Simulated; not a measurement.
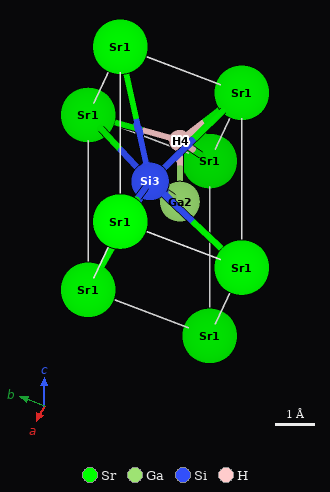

The structure as given in the input (ball-and-stick view of the cell of the calculation, seen at an oblique angle; atoms are numbered from 1 in the order of the input). An atom can appear more than once, as a periodic image.

**SrGaSiH: Wannier-function calculation**

- system: SrGaSiH (P3m1, 4 atoms in the cell)
- method: DFT, PBE, plane waves, PAW, no spin polarisation

The structure derives from an entry of the Crystallography Open Database. Some settings of this run were made unusual or wrong on purpose. The geometry comes from this level: r2SCAN. Figures and captions count atoms from 1; the log counts them from 0 in places.

Input file
```yaml
crystal:
  lattice:
    - [4.1663192736, 0.0, 0.0]
    - [-2.0831596368, 3.6081383312, 0.0]
    - [0.0, 0.0, 4.9785638693]
  atoms:
    - { symbol: Sr, position: [0.0, 0.0, -0.0001162535] }
    - { symbol: Ga, position: [0.6666666667, 0.3333333333, 0.5500370342] }
    - { symbol: Si, position: [0.3333333333, 0.6666666667, 0.4475312546] }
    - { symbol: H, position: [0.6666666667, 0.3333333333, 0.8994479648] }
kpoints:
  mp_grid: { grid: [6, 6, 4] }
  band_path:
    path:
      - [[0.0, 0.0, 0.0], [0.5, -1.055308566873e-17, -3.125660516047e-19], [0.3333333333333, 0.3333333333333, -2.083773677364e-19], [0.0, 0.0, 0.0], [-6.391643196681e-36, 4.026437445845e-36, 0.5], [0.5, -1.049820384079e-17, 0.5], [0.3333333333333, 0.3333333333333, 0.5], [-6.391643196681e-36, 4.026437445845e-36, 0.5]]
      - [[0.5, -1.049820384079e-17, 0.5], [0.5, -1.055308566873e-17, -3.125660516047e-19]]
      - [[0.3333333333333, 0.3333333333333, 0.5], [0.3333333333333, 0.3333333333333, -2.083773677364e-19]]
    npoints: 10
hamiltonian:
  xc: pbe
scf:
  occupations: { method: fixed }
  n_extra_bands: 13
output:
  forces: false
  stress: false
  eigenvalues: true
  wannier:
    kmesh: [1, 1, 1]
    projections:
      - { species: H, l: s, shell: 1 }
      - { species: Si, l: s, shell: 3 }
      - { species: Si, l: p, shell: 3 }
      - { species: Ga, l: s, shell: 4 }
      - { species: Ga, l: p, shell: 4 }
      - { species: Sr, l: s, shell: 5 }
      - { species: Sr, l: p, shell: 5 }
    minimise: true
    write_hr: true
    conv_tol: 1.0e-08
    max_iter: 1000
    disentanglement: { window: [-17.98, 24.49], frozen_window: [0.02, 9.99] }
  write_density: true
  write_potential: true
  elf: true
  volumetric_format: npy
```

File wannier.win
```
! dft wannier90 interface
! projections by site (counted from 0) and shell: 3 1S, 2 3S, 2 3P, 1 4S, 1 4P, 0 5S, 0 5P
! states of the run's bands (counted from 1): 1-1, 10-31
num_bands = 23
num_wann  = 13
num_iter  = 2000
conv_tol = 1e-8
conv_window = 5
dis_win_min = -17.98
dis_win_max = 24.49
dis_froz_min = 0.02
dis_froz_max = 9.99
dis_num_iter = 10000
guiding_centres = true
write_hr = true

begin unit_cell_cart
Ang
        4.166319273591727                      0.0                      0.0
      -2.0831596367958634        3.608138331207165                      0.0
                      0.0                      0.0             4.9785638693
end unit_cell_cart

begin atoms_frac
Sr    -3.238150488543893e-17  -1.8503717076008884e-17            -0.0001162535
Ga        0.6666666666666666       0.3333333333333333             0.5500370342
Si        0.3333333333333333       0.6666666666666667             0.4475312546
H         0.6666666666666666       0.3333333333333333             0.8994479648
end atoms_frac

mp_grid = 1 1 1
```

Machine: 4 threads of Arm Neoverse V2, 24 GiB of memory available, shared host.

Launched with:
```bash
dft run input.yaml --threads 4 --pin off --max-ram 3686MiB --backend cpu --events-out ev --progress --plain --runs-dir out
```

The program's output
```
Sr: the file doesn't list 5p, so it is added from the neutral free atom; the dataset's partial waves leave at most 9.3e-5 of an orbital's norm unspanned inside its sphere
scf.n_extra_bands = 13 over 14 filled bands (N_el = 28.0): the run solves 27 bands
Engine: dft, aarch64-unknown-linux-gnu
Pseudopotentials: kind: paw
Pseudopotential: Sr, paw, valence charge 10, recommended cutoff 420 eV (normal), Sr.paw
Pseudopotential: Ga, paw, valence charge 13, recommended cutoff 420 eV (normal), Ga.paw
Pseudopotential: Si, paw, valence charge 4, recommended cutoff 420 eV (normal), Si.paw
Pseudopotential: H, paw, valence charge 1, recommended cutoff 420 eV (normal), H.paw
Functional definition: PBE
  parameter kappa = 0.804
  parameter beta = 0.06672455060314922
  exchange = pbe_x(kappa = kappa, mu = beta*pi^2/3)
  correlation = pbe_c(beta = beta)
Crystal: 4 atoms, lattice volume = 74.841 Å³
Basis set: ecut = 420 eV, 1427 PW (Γ)
Bands: 27, of which v1, the nominal top of the filled ones, is band 14 counted from 1 (13 counted from 0)
Symmetry: 6 space group operations
Space group: P3m1 (ITA 156), of the structure as read, at distance tolerance 4.2e-5 Å
k-points: 24 of 144 (time reversal used)
Non-local potential: Sr, projectors of the file, l = 0: 3, l = 1: 2, l = 2: 2
Non-local potential: Ga, projectors of the file, l = 0: 2, l = 1: 2, l = 2: 3, l = 3: 1
Non-local potential: Si, projectors of the file, l = 0: 2, l = 1: 2, l = 2: 2
Non-local potential: H, projectors of the file, l = 0: 2, l = 1: 1
PAW form: soft (Blöchl's): semilocal exchange-correlation on the pseudo side does not see the compensation charge
PAW one-centre angular grid: Sr, 110 points (default); XC on 64 Gauss nodes
PAW one-centre angular grid: Ga, 590 points (default); XC on 64 Gauss nodes
PAW one-centre angular grid: Si, 110 points (default); XC on 64 Gauss nodes
PAW one-centre angular grid: H, 110 points (default); XC on 64 Gauss nodes
Initial density: superposition of atomic densities (neutral atoms: chi_scale 0, normalization atom), corrected by the library's trained network
Initial wavefunctions: pseudopotential atomic-orbital guess
Functional: x = pbe(κ = 0.804, μ = 0.2195149727645171), c = pbe(β = 0.06672455060314922)
SCF iter   1: F=—  HF=-7980.570291 eV  |F-HF|=—  |Δ(HF+E_count)|=         —  Δρ=2.58e-3  dr2=5.48e-3  ethr=1.77e-3  ⟨swp⟩=5.0  Hψ=2786  notcnv=0  defer=248
preconditioner: auto → Resta (q_TF=auto, 2.316 Å⁻¹)  ε∞=2.5  [insulator: Δε(μ)=0.463 eV  Ē_g=17.633 eV  n_scr=20 (ndim 8)  ℏωp=21.9 eV  f_vac=0.000  ε∞_Penn≈2.5]
SCF iter   2: F=—  HF=-7980.570583 eV  |F-HF|=—  |Δ(HF+E_count)|=   2.92e-4  Δρ=1.66e-3  dr2=1.95e-3  ethr=1.96e-5  ⟨swp⟩=2.1  Hψ=1205  notcnv=0  defer=261
SCF iter   3: F=—  HF=-7980.570394 eV  |F-HF|=—  |Δ(HF+E_count)|=   1.89e-4  Δρ=6.40e-4  dr2=3.37e-4  ethr=6.97e-6  ⟨swp⟩=2.0  Hψ=798  notcnv=0  defer=261
SCF iter   4: F=—  HF=-7980.570355 eV  |F-HF|=—  |Δ(HF+E_count)|=   3.95e-5  Δρ=1.44e-4  dr2=3.74e-5  ethr=1.20e-6  ⟨swp⟩=2.1  Hψ=767  notcnv=0  defer=257
SCF iter   5: F=—  HF=-7980.570344 eV  |F-HF|=—  |Δ(HF+E_count)|=   1.09e-5  Δρ=7.70e-5  dr2=6.12e-6  ethr=1.34e-7  ⟨swp⟩=2.9  Hψ=812  notcnv=0  defer=150
SCF iter   6: F=—  HF=-7980.570343 eV  |F-HF|=—  |Δ(HF+E_count)|=   2.22e-7  Δρ=2.08e-5  dr2=4.15e-7  ethr=2.19e-8  ⟨swp⟩=2.0  Hψ=737  notcnv=0  defer=152
SCF iter   7: F=-7980.570343 eV  HF=-7980.570343 eV  |F-HF|=2.72e-9  |Δ(HF+E_count)|=   5.73e-8  Δρ=2.62e-6  dr2=7.71e-9  ethr=3.57e-10  ⟨swp⟩=11.7  Hψ=4057  notcnv=0
SCF 1 converged in 7 iterations: F = -7980.570343 eV  dr2 = 7.71e-9
  greatest PAW one-centre occupation: 0.994 electrons in one spin orbital (limit 2), on the Ga atom at site 1 (counted from 0), in its partial waves of l = 2
NSCF: frozen V_eff on 93 k-points
NSCF: frozen V_eff on 1 k-points
NSCF: frozen V_eff on 1 k-points
SCF converged after 7 iterations
Free energy (F): -7980.570343 eV
Harris-Foulkes:  -7980.570343 eV  (|F-HF|=2.72e-9)
Internal energy: -7980.570343 eV  (E = F + TS)
E sigma→0 (E₀):  -7980.570343 eV
Fermi energy:    8.024899 eV
--- Per-component energies (eV) ---
  E_band       = -139.061023
  E_kinetic    = 415.372524
  E_local      = -2848.186226  (includes V_loc(G=0)·N_el)
  E_nonlocal   = 652.343697
  E_hartree    = 1186.919238
  E_xc         = -307.480101
  E_vxc        = -279.680944  (∫ρ·V_xc dr)
  E_paw        = -5195.442798  (= ΣΔE_a)
  E_vpaw       = -452.749081  (= ΣTr[D̂ρ^β])
  E_aug_tail   = -0.001352  (compensation charges beyond the density's cutoff)
  E_ewald      = -1884.095325
  E_smearing   = -0.000000  (= −TS)
  E_closure    = -0.000000  (closes the sum)
  Σ components = -7980.570343   (vs F -7980.570343, Δ=0.00e0)
--- Band table (eV; the first three rows and the last of 24) ---
  k-point 0: bands = ["-27.1772", "-9.3099", "-9.1138", "-9.1138", "-6.8225", "-6.7490", "-6.7490", "-6.7100", "-6.7100", "-2.1179", "3.4721", "6.3327", "7.4063", "7.4063", "8.9949", "11.2464", "11.2464", "12.3796", "12.3796", "12.4697", "12.6109", "12.6109", "13.4229", "14.8789", "16.3246", "16.3246", "19.0660"]
  k-point 1: bands = ["-27.1768", "-9.3434", "-9.1126", "-9.1126", "-6.8192", "-6.7498", "-6.7498", "-6.7094", "-6.7094", "-1.8468", "2.5837", "7.1939", "7.5971", "7.5971", "9.2556", "10.3575", "10.3575", "11.5857", "11.5857", "11.7239", "13.8204", "14.1891", "14.1891", "16.5686", "16.8739", "17.7584", "17.7584"]
  k-point 2: bands = ["-27.1764", "-9.3762", "-9.1114", "-9.1114", "-6.8160", "-6.7505", "-6.7505", "-6.7089", "-6.7089", "-1.5119", "1.8364", "7.8442", "7.8442", "8.0249", "9.2687", "9.8484", "9.8484", "10.9438", "10.9438", "11.2733", "14.8937", "16.0844", "16.2220", "16.2220", "17.0034", "17.9391", "17.9391"]
  k-point 23: bands = ["-27.1586", "-9.3168", "-9.2929", "-9.2744", "-6.7889", "-6.7601", "-6.7379", "-6.7066", "-6.7056", "0.8138", "0.8616", "3.9627", "4.8150", "6.7580", "10.3868", "12.3059", "12.3776", "13.1822", "13.1982", "13.5266", "13.6654", "14.5832", "14.9044", "16.1135", "17.1396", "18.6459", "20.1922"]
Wannier search: line search 1 of at most 1000: gauge-dependent spread (as the search counts it) 11.2412072 Å², largest recent change 2.4e0 Å² and fall left 1.8e0 Å² against conv_tol 1.0e-8 Å², 0 stops escaped
Wannier search: line search 100 of at most 1000: gauge-dependent spread (as the search counts it) 2.1199875 Å², largest recent change 3.4e-5 Å² and fall left 3.8e-4 Å² against conv_tol 1.0e-8 Å², 0 stops escaped
WARN: [file] 2 periodic images of 2 elements of H(R) lie 4.88e-4 to 1.95e-3 Å beyond their element's nearest image, near the 9.77e-4 Å window within which an element is shared among its images; whether they share it moves the interpolated H(k) by 1.3e0 eV (Frobenius norm, root mean square over the Brillouin zone); at the model's own mesh points H(k) does not change
```

File rho_z.tsv
```
# z_ang	rho[e/angstrom^3]
# format = dft-planar-average/11
# lattice	4.166319274	0.000000000	0.000000000
# lattice	-2.083159637	3.608138331	0.000000000
# lattice	0.000000000	0.000000000	4.978563869
# sites	4
# site	38	-0.000000000	-0.000000000	-0.000578775
# site	31	2.083159637	1.202712777	2.738394505
# site	14	-0.000000000	2.405425554	2.228062935
# site	1	2.083159637	1.202712777	4.477959140
0.000000	4.659256e-1
0.138293	4.519829e-1
0.276587	4.250827e-1
0.414880	3.739858e-1
0.553174	3.021497e-1
0.691467	2.279474e-1
0.829761	1.703549e-1
0.968054	1.370762e-1
1.106348	1.259182e-1
1.244641	1.304190e-1
1.382934	1.445496e-1
1.521228	1.632002e-1
1.659521	1.832050e-1
1.797815	2.045764e-1
1.936108	2.310921e-1
2.074402	2.704827e-1
2.212695	3.446487e-1
2.350988	5.103121e-1
2.489282	8.243461e-1
2.627575	1.185543e0
2.765869	1.296412e0
2.904162	1.034276e0
3.042456	6.450615e-1
3.180749	3.742427e-1
3.319043	2.412957e-1
3.457336	1.792726e-1
3.595629	1.476037e-1
3.733923	1.346537e-1
3.872216	1.387618e-1
4.010510	1.629794e-1
4.148803	2.114675e-1
4.287097	2.842693e-1
4.425390	3.676202e-1
4.563684	4.347834e-1
4.701977	4.687783e-1
4.840270	4.742708e-1
```

Outcome

```tsv
quantity	value
outcome	converged
space group (tolerance 0.01 Å)	P3m1 (156)
electrons treated	28
free energy	−7980.5703 eV
total spread of the Wannier functions	10.136 Å²
Fermi energy	8.025 eV
gap on the k-point mesh	0.47 eV
wall time	3.9 s (CPU time 14 s)
peak memory	0.4 GiB
```

Some settings of this run were drawn to be unusual or wrong. It converged; results that depend on the unusual settings are not reference values.
